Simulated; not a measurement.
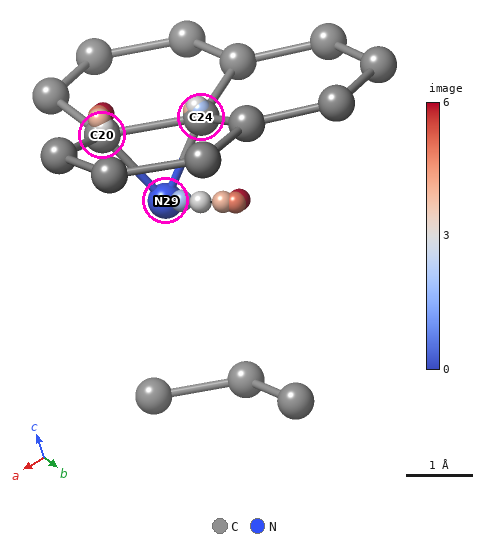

A nudged-elastic-band calculation for a defect cell of composition C28N (29 atoms in the cell). Images are numbered from 0 (start) to 6 (end). The start is drawn whole; smaller spheres mark the moving atoms (C, N) in the later images, joined by lines and coloured by the number of the image. Style: ball-and-stick. Shown: the atoms within 3.6 Å of the middle of the path, from a free direction. The atoms that move most are ringed. Bonds to atoms that aren't drawn are left out.

These are results of DFT PBE, scalar-relativistic, plane waves, PAW, not measurements. Settings: plane-wave cutoff 420 eV; k-point mesh 4 × 4 × 4; Gaussian smearing 0.1 eV; 5 movable images; climbing image.

What moves, how far, and at what cost in energy?

The N atom travels furthest, 1.22 Å from end to end, roughly along [−2 3 0], on a path that bends up to 0.16 Å away from the straight line. At the highest image its nearest neighbour (C) is 1.46 Å away, against 1.46 Å at the start, and the surrounding atoms stand up to 0.21 Å off the mean of their end positions. Breaking: C–N (1.46 → 2.45 Å). Forming: C–N (2.45 → 1.46 Å). The barrier is about 1.02 eV in both directions, with image 3 at the top; the ends have the same energy. The band is converged.

Limits of the set-up: the cell has an odd number of electrons but was run without spin polarisation; the periodic images lie only 6.5 Å apart, so the values are limited by the cell's size.

The run took 54 min on 4 threads of Arm Neoverse V1 (shared host), peak memory 4.1 GiB.
